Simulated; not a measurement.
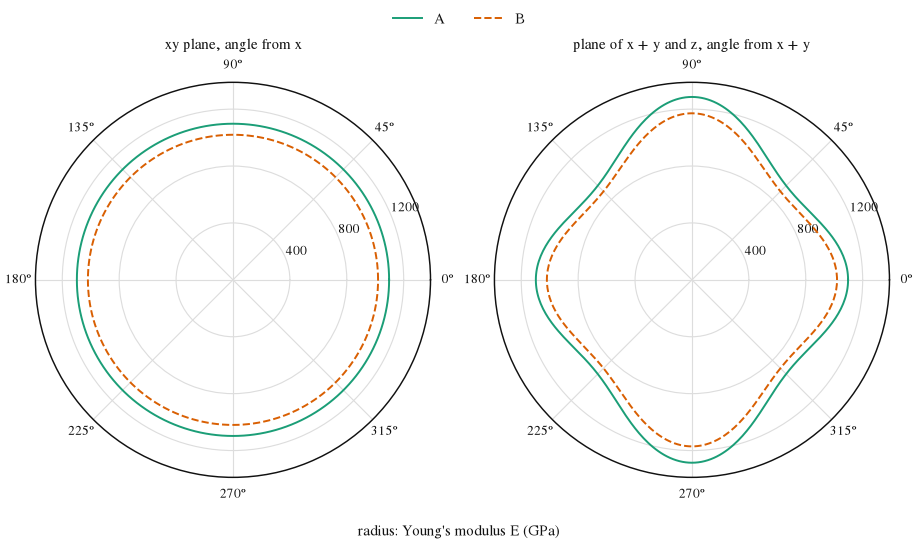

The figure compares two calculations of the directional Young's modulus. The first is for BN, space group P6_3mc (No. 186).

Cell as given: a = 2.475 Å, b = 2.475 Å, c = 4.096 Å, α = 90.00°, β = 90.00°, γ = 120.00°; 4 atoms.

Method: elastic stress-strain coefficients at zero temperature from small strains of the given cell, Voigt order xx yy zz yz xz xy, Cartesian axes of the cell vectors; plane waves with PAW datasets, Γ-centred k mesh. Level: PBEsol, no spin polarisation.

wave cutoff 420 eV; k mesh 12×12×6; occupations fixed; ions relaxed; strain amplitude 0.002.

In the second, the cell is expanded by 3.6 % in volume, to 5.63 Å³/atom.

Which of A and B is the second calculation, and what did the change do?

Answer. B. The bulk modulus falls from 508.7 to 450.0 GPa (−12 %), the shear modulus falls from 440.9 to 417.5 GPa (−5.3 %), the least Young's modulus over all directions falls from 932.0 to 875.8 GPa (−6.0 %) and the largest falls from 1285.7 to 1170.8 GPa (−8.9 %). The shift of the bulk modulus amounts to a pressure derivative K′ = −d ln K/d ln V of 3.45.

Cost: of two timed runs behind this (PBEsol elastic-constant; inputs of 4 atoms), the shorter needed 2.2 min of wall time and the longer 2.3 min, on one thread of Arm Neoverse V2. The hosts were shared with other jobs. The program was a development build.
